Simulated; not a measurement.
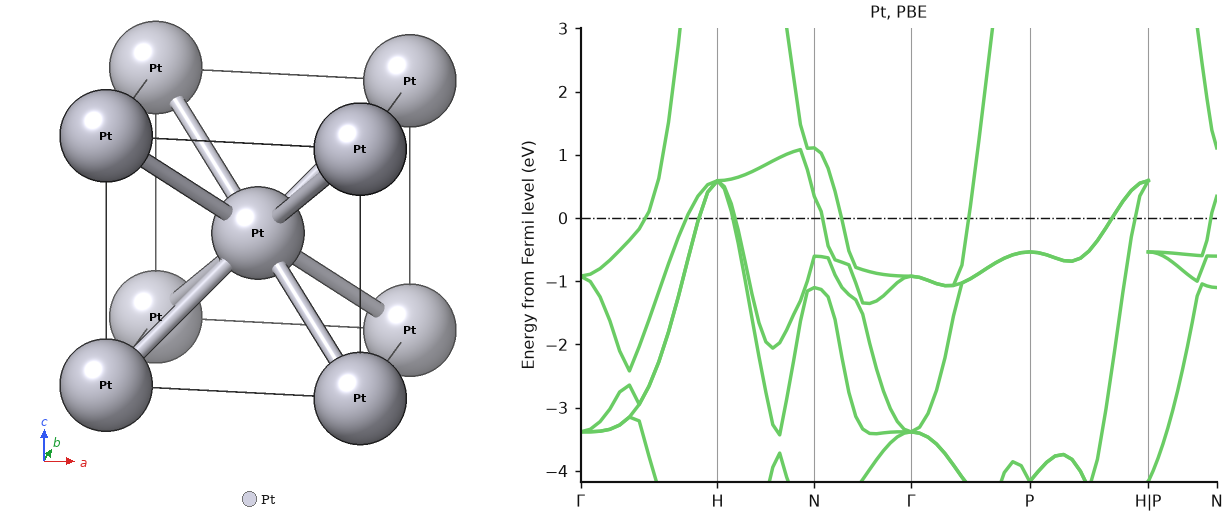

Band structure, beside the structure. Energies are counted from the Fermi level.

System: bcc Pt, space group Im-3m (No. 229), 1 atom in the primitive cell; cubic a = 3.168 Å.

Method: PBE, built-in PAW, no spin polarisation, no spin-orbit coupling, 12×12×12 k mesh, 420 eV cutoff, Fermi-Dirac smearing of 0.05 eV.

Is there a gap at the Fermi level?

A metal: 4 bands cross the Fermi level along this path.

On which lines of the path do bands cross the Fermi level?

Bands cross the Fermi level on every line of the path.

Spin-orbit coupling is left out, which matters for Pt. This isn't the form of Pt at room conditions, which is fcc.

The PBE band structure behind this took 1 s on 2 threads of Arm Neoverse V1, with a peak memory of 0.26 GiB. The host was shared with other jobs. The program was a development build.
